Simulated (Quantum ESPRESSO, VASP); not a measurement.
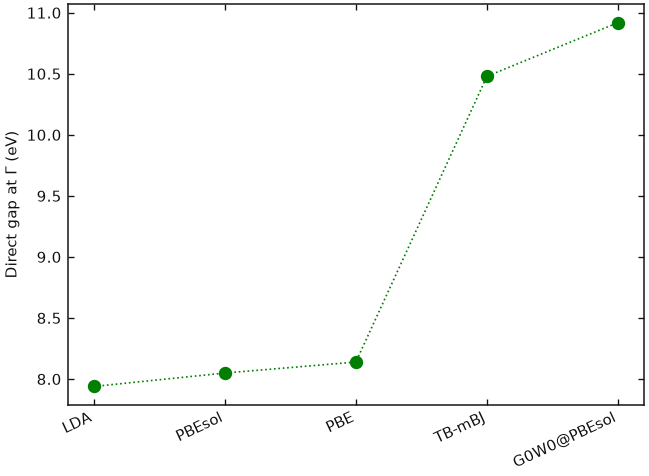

Direct gap at Γ, by several methods on one cell of CO2, space group I-42d (No. 122), 6 atoms in the primitive cell; a = 3.949 Å, c = 6.028 Å (tetragonal axes). All runs are without spin-orbit coupling and carry no moments. The smallest gap is indirect or lies off these points.

Q: How do the methods rank at Γ?

A: From low to high: LDA 7.94, PBEsol 8.05, PBE 8.14, TB-mBJ 10.48, G0W0@PBEsol 10.92 eV.

| method | program | Γ (eV) |
| --- | --- | --- |
| LDA | Quantum ESPRESSO | 7.94 |
| PBEsol | Quantum ESPRESSO | 8.05 |
| PBE | Quantum ESPRESSO | 8.14 |
| TB-mBJ | VASP | 10.48 |
| G0W0@PBEsol | VASP | 10.92 |

Settings. LDA: GBRV 1.5 LDA, 9×9×9 k mesh, 612 eV cutoff, Fermi-Dirac smearing of 0.05 eV (Quantum ESPRESSO). PBEsol: GBRV 1.5 PBEsol, 9×9×9 k mesh, 612 eV cutoff, Fermi-Dirac smearing of 0.05 eV (Quantum ESPRESSO). PBE: SSSP 1.3 efficiency PBE, 9×9×9 k mesh, 748 eV cutoff, Fermi-Dirac smearing of 0.05 eV (Quantum ESPRESSO 7.5). TB-mBJ: VASP PAW PBE potentials, release 64 (O, C), 10×10×10 k mesh, 520 eV cutoff, Gaussian smearing of 0.02 eV (VASP). G0W0@PBEsol: PBEsol, VASP PAW PBE potentials, release 64 (O_GW, C_GW), 6×6×6 k mesh, 500 eV cutoff, Gaussian smearing of 0.01 eV (VASP 6.6.1), G0W0 with GW iterations 1, cutoff of the response function 200 eV, frequency points 50 and empty bands 302.

These are five of the 9 methods that were run on this cell. The runs come from different programs and meshes, which adds differences of its own. The cell comes from a database of computed structures, and whether it is the stable form of this composition wasn't checked. LDA, GGA and most meta-GGA functionals understate gaps. TB-mBJ and G0W0@PBEsol: the PAW data sets were made with another functional. TB-mBJ: this is a model potential built to give gaps, with no total energy. G0W0@PBEsol: bands, screening cutoff and mesh are small and nothing is extrapolated, so the quasiparticle values aren't converged. Over all k points computed the smallest gap is 7.47 eV in LDA (mesh alone), 7.58 eV in PBEsol (mesh alone), 7.69 eV in PBE (mesh alone), 9.97 eV in TB-mBJ and 10.57 eV in G0W0@PBEsol (mesh alone), and a mesh with an odd division can miss a smaller one. The GW values are at finite bands, cutoffs and mesh, short of the basis limit.

Wall times: LDA single point in Quantum ESPRESSO, 14 s on 2 MPI ranks; PBE single point in Quantum ESPRESSO, 23 s on 2 MPI ranks; PBEsol single point in Quantum ESPRESSO, 55 s on 2 MPI ranks. Between them, the runs used 2 to 4 MPI ranks of various Arm Neoverse and Intel Xeon processors. Each time covers all that its run computed. The hosts were shared with other jobs, which can slow a run.
